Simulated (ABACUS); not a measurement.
# Energy of LaBi along an even scaling of the cell

System: LaBi (Fm-3m, 2 atoms in the cell).
Method: Kohn-Sham DFT of a periodic cell, PBE, PseudoDojo NC SR 0.4.1 PBE standard, no spin polarisation (ABACUS 3.10.1).

The 7 runs differ only in the geometry, by an even scaling of the cell at fixed fractional positions. The structure derives from an entry of the Crystallography Open Database.

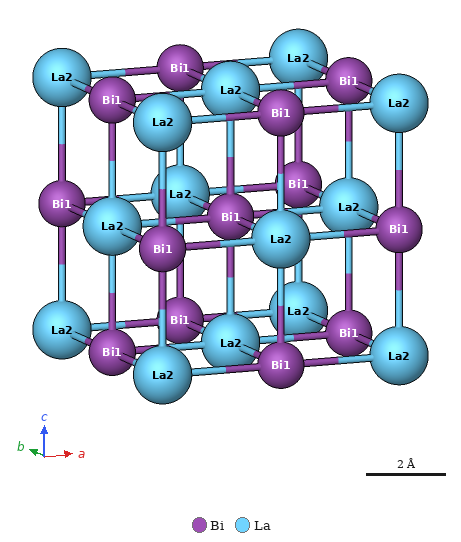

Figure 1. The structure of run 4 (ball-and-stick view of the cell 4 times as large as that of the calculation, set on its symmetry axes, seen slightly off an axis; atoms are numbered from 1 in the order of the input).

## Input of run 4
```
INPUT_PARAMETERS
suffix              LaBi
calculation         scf
basis_type          pw
pseudo_dir          ./
symmetry            1
dft_functional      pbe
ecutwfc             111
pseudo_rcut         10
nspin               1
nbands              17
ks_solver           dav
smearing_method     fd
smearing_sigma      0.00367493
scf_thr             1e-08
scf_nmax            100
mixing_type         broyden
mixing_beta         0.7
cal_force           1
cal_stress          1
kpar                4
```

## File STRU of run 4
```
ATOMIC_SPECIES
Bi 208.9804 Bi.upf
La 138.9055 La.upf

LATTICE_CONSTANT
1.8897261246

LATTICE_VECTORS
0.0000000000 3.2825000000 3.2825000000
3.2825000000 0.0000000000 3.2825000000
3.2825000000 3.2825000000 0.0000000000

ATOMIC_POSITIONS
Direct

Bi
0.0
1
0.5000000000 0.5000000000 0.5000000000 1 1 1

La
0.0
1
0.0000000000 0.0000000000 0.0000000000 1 1 1
```

## File KPT of run 4
```
K_POINTS
0
Gamma
7 7 7 0 0 0
```

Command:
```bash
OMP_NUM_THREADS=1 mpirun -np 4 abacus > log
```

Lattice vectors (Å) and fractional positions of run 4:
```
   0.000000    3.282500    3.282500
   3.282500    0.000000    3.282500
   3.282500    3.282500    0.000000
Bi  0.500000  0.500000  0.500000
La  0.000000  0.000000  0.000000
```

Run 3 differs from it as follows:
```diff
-0.0000000000 3.2825000000 3.2825000000
-3.2825000000 0.0000000000 3.2825000000
-3.2825000000 3.2825000000 0.0000000000
+0.0000000000 3.2604691349 3.2604691349
+3.2604691349 0.0000000000 3.2604691349
+3.2604691349 3.2604691349 0.0000000000
```

## Results, with one run withheld

| run | volume per atom (Å³) | free energy per atom, from the lowest run given (meV) | pressure (GPa) |
| --- | --- | --- | --- |
| 1 | 33.246 | 64.94 | 6.22 |
| 2 | 33.954 | 40.74 | 4.76 |
| 3 | 34.661 | ? | ? |
| 4 | 35.368 | 10.28 | 2.22 |
| 5 | 36.076 | 2.87 | 1.14 |
| 6 | 36.783 | 0.00 | 0.17 |
| 7 | 37.490 | 1.23 | −0.71 |

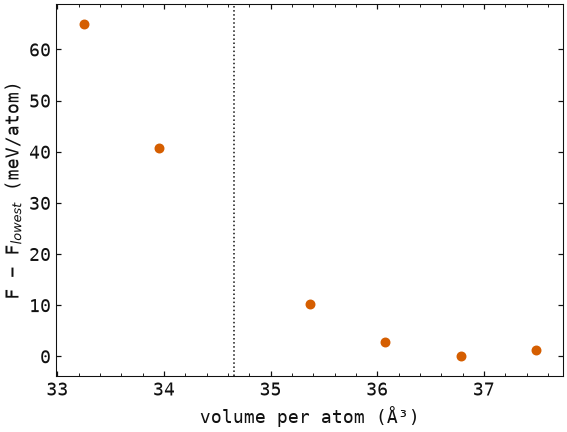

Figure 2. Free energy per atom of the runs given; the dotted line marks run 3.

Estimate the energy of run 3 from the others.

A cubic polynomial in V^(−2/3) (the Birch–Murnaghan form), fitted to the 6 runs given, misses them by at most 0.01 meV per atom. With x = V^(−2/3) − 0.09270 Å⁻², it reads F = 9.435 + 7622.4 x + 1.533e+06 x² + 2.0509e+06 x³ (meV per atom). At run 3 it gives 22.73 meV per atom, and the run itself gives 22.72. The slope of the fit gives a pressure −dF/dV of 3.43 GPa there, and the run prints 3.42 GPa. The fit has its minimum at 36.913 Å³ per atom, where V d²F/dV² gives 47.6 GPa: the bulk modulus at this level, since symmetry fixes the shape and the positions.

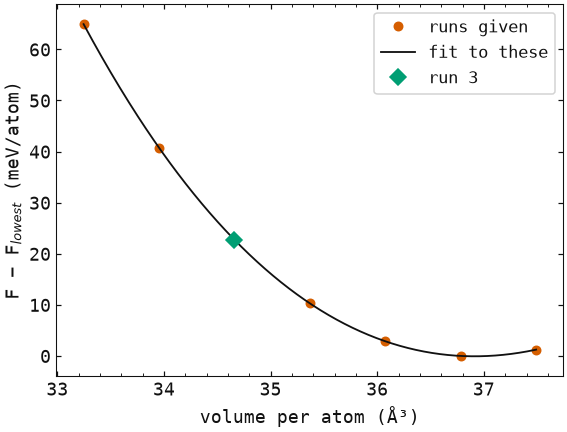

Figure 3. The fit and the withheld run.

## Some lines of the output (run 3)
```
[...]
                             Volume (A^3) = 69.3218
 E_Fermi        0.7766054704         10.5662594959
 E_Fermi        0.7819465090         10.6389280532
 E_Fermi        0.7844057353         10.6723875441
 E_Fermi        0.7845296489         10.6740734748
 E_Fermi        0.7847226200         10.6766989810
 E_Fermi        0.7847298356         10.6767971548
 E_Fermi        0.7847379069         10.6769069706
 E_KS(sigma->0) -234.4691684553      -3190.1166963143
 E_Fermi        0.7847448185         10.6770010078
 final etot is -3190.1180304 eV
 EFERMI = 10.677001008 eV
 TOTAL-PRESSURE: 34.231516 KBAR
 !FINAL_ETOT_IS -3190.1180303798796558 eV
```

Notes: Spin–orbit coupling is left out, which matters for Bi.

Wall time of the runs with 2 atoms in the input: PBE single point, 22 s on 4 MPI ranks of Intel Xeon Platinum 8488C (Sapphire Rapids); PBE equation of state (6 runs), 31 to 36 s each on 4 MPI ranks of Intel Xeon Platinum 8259CL (Skylake/Cascade Lake). Each time covers all that its run computed. The hosts were shared, so the times are rough.
